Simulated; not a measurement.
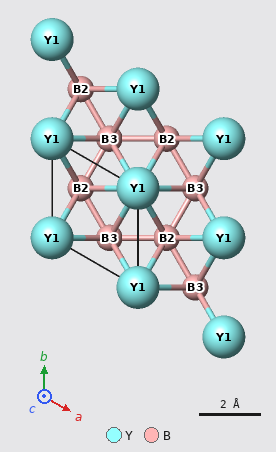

This is the input geometry for a relaxation of crystalline YB2 (set up in P6/mmm) (coarse preliminary run). A ball-and-stick model of the cell of the calculation, repeated 2 × 2 × 1 with one cell outlined, seen along the c axis.

Theory: DFT PBE+D3(BJ), scalar-relativistic, plane waves, PAW.

The input:
```yaml
crystal:
  lattice:
    - [3.30083752, 0.0, 0.0]
    - [-1.65041876, 2.8586092, 0.0]
    - [0.0, 0.0, 3.86249661]
  atoms:
    - { symbol: "Y", position: [0.0, 0.0, 0.0] }
    - { symbol: B, position: [0.33333334, 0.66666669, 0.5] }
    - { symbol: B, position: [0.66666669, 0.33333334, 0.5] }
basis:
  ecutwfc: 420
kpoints:
  mp_grid: { grid: [6, 6, 4] }
hamiltonian:
  xc: pbe
  dispersion: d3bj
scf:
  occupations: { method: gaussian, width: 0.1 }
  lower_state_search: "off"
output:
  forces: true
  stress: true
  eigenvalues: true
relax:
  adjacent_minimum: "off"
  f_tol: 0.04
  max_steps: 70
  cell: { stress_tol: 0.4 }
```

Run as
```bash
dft run input.yaml --threads 1 --pin off --max-ram 2048MiB --backend cpu --events-out ev --progress --plain --runs-dir out
```

Question: Predict the outcome.

Answer: Over 3 accepted moves (4 points after the start) the energy falls by 6.6 meV per atom. All forces vanish by symmetry, so only the cell relaxes. Pressure: −5.09 GPa at the start and −0.18 GPa at the end. At 1 point the geometry stayed and the basis and grid were re-selected for the new cell (energy shift of 0.2 meV per atom at most each time). No atom moves by more than 0.005 Å relative to the cell. Cell: a = b 3.301 → 3.258 Å (−1.3 %), c 3.862 → 3.844 Å (−0.5 %). Volume −3.0 %. Among the contacts that change: Y1–Y1 3.301 → 3.258 Å, B2–B3 1.906 → 1.881 Å, Y1–B2 2.713 → 2.689 Å. The space group stays P6/mmm (No. 191).

The end point in the same view:

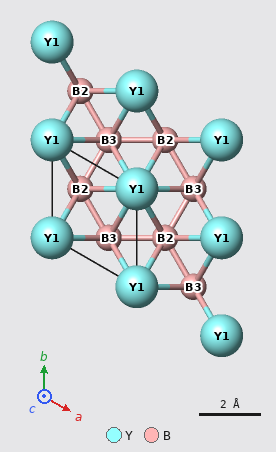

Limits of the set-up: the k-point mesh is coarse for a cell with partly filled bands.

Time and hardware: the PBE+D3(BJ) cell relaxation behind this (3 atoms in its input) needed 3.5 s on one thread of Intel Xeon Platinum 8559C (Emerald Rapids), with a peak memory of 0.43 GiB. The host was shared, and the program was a development build.
